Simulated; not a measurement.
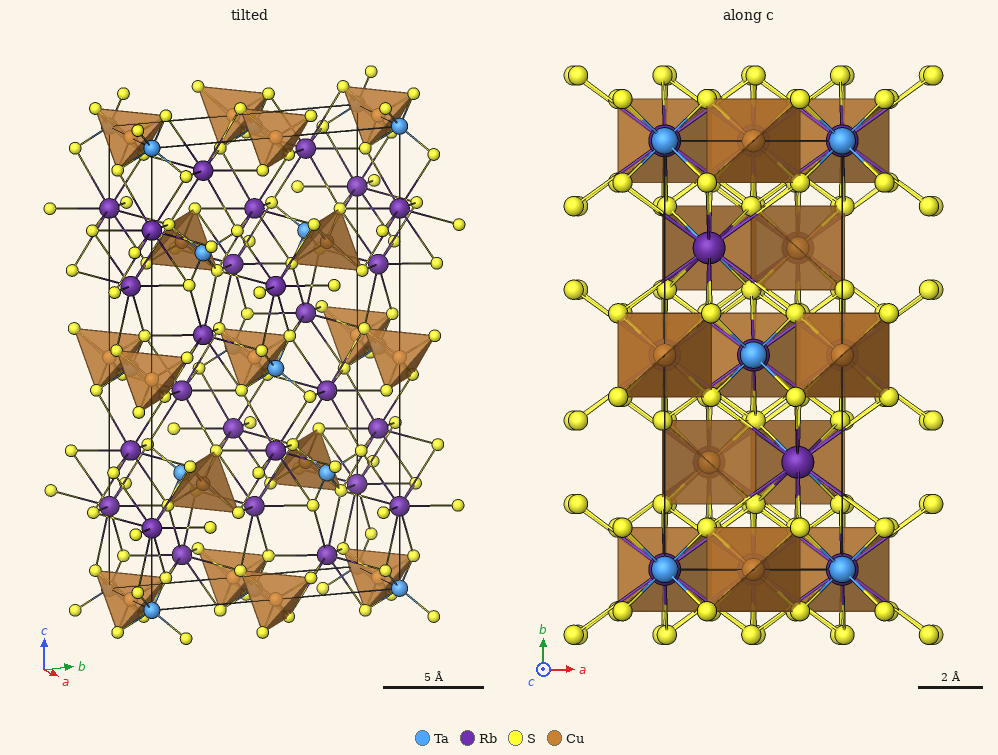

Shown here is a polyhedral view of the crystal, taken slightly off an axis and along the c axis. The wireframe shows the conventional unit cell. Some atoms of the next cells are drawn as well. Cell: a = 5.56 Å, b = 13.42 Å, c = 23.69 Å, α = 90.00°, β = 90.00°, γ = 90.00°.

Where the cell comes from: a structure as deposited in the Crystallography Open Database, scaled to 97.9 % of the listed volume. No relaxation was applied. A calculation with the program used it as input.

### Describe the crystal.

It has the composition Rb₂TaCuS₄. The symmetry is that of Fddd (No. 70), on a face-centred orthorhombic lattice. It has 64 atoms to the cell (16 Rb, 8 Ta, 8 Cu, 32 S). The polyhedra are CuS4 tetrahedra; they share no atoms with one another. About every Ta there are four S in a tetrahedral arrangement at about 2.3 Å. Each Rb atom is coordinated by eight S at about 3.4 to 3.6 Å. The coordination shell of S holds four Rb, one Ta and one Cu (about 3.4 to 3.6 Å to Rb, 2.3 Å to Ta, 2.3 Å to Cu). The coordination shell of Cu holds four S in a distorted tetrahedral arrangement at about 2.3 Å. Not all metal-metal contacts are counted. With all bonds counted the structure is a three-dimensional framework. Leaving out the bonds to Rb, what remains is TaCuS4 chains along [100].

Method used: DFT, PAW plane waves, r2SCAN. It ran with an energy cutoff of 500 eV, k-points about 0.25 Å⁻¹ apart, Gaussian smearing of 0.046 eV, no spin polarisation.

### Classify it as metallic or gapped, with the value.

A semiconductor at this level, with a gap of 2.71 eV on the k-mesh.

### What are the atomic charges by Bader's partition?

Rb +0.84 e; Ta +1.98 e; Cu +0.46 e; S -1.03 e.

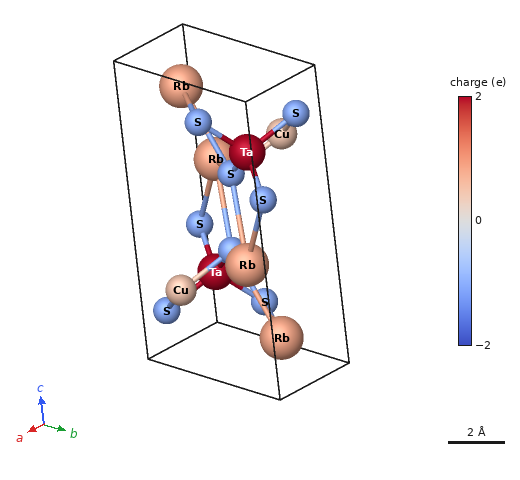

The atoms coloured by those charges. The run's cell of 16 atoms is drawn in a reduced setting, so axes and origin can differ from the first picture.

### Does the calculation find this structure at rest?

No. The largest force is 0.46 eV/Å, on S. The pressure is 1.4 GPa, so the cell would expand.

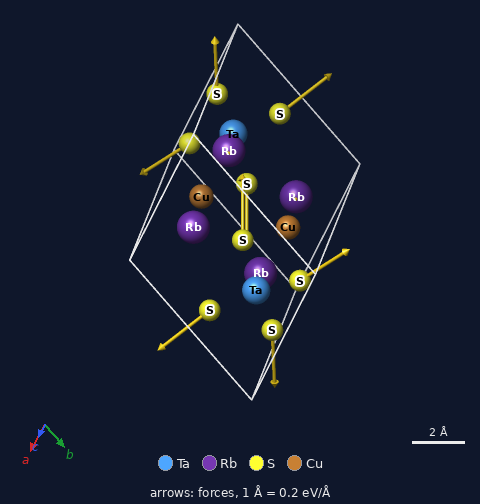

The forces as arrows. The run's cell of 16 atoms is drawn in a reduced setting, so axes and origin can differ from the first picture.

The run behind this (16 atoms in its input) needed 8 min of wall time on one thread (processor not recorded). The program was a development build.
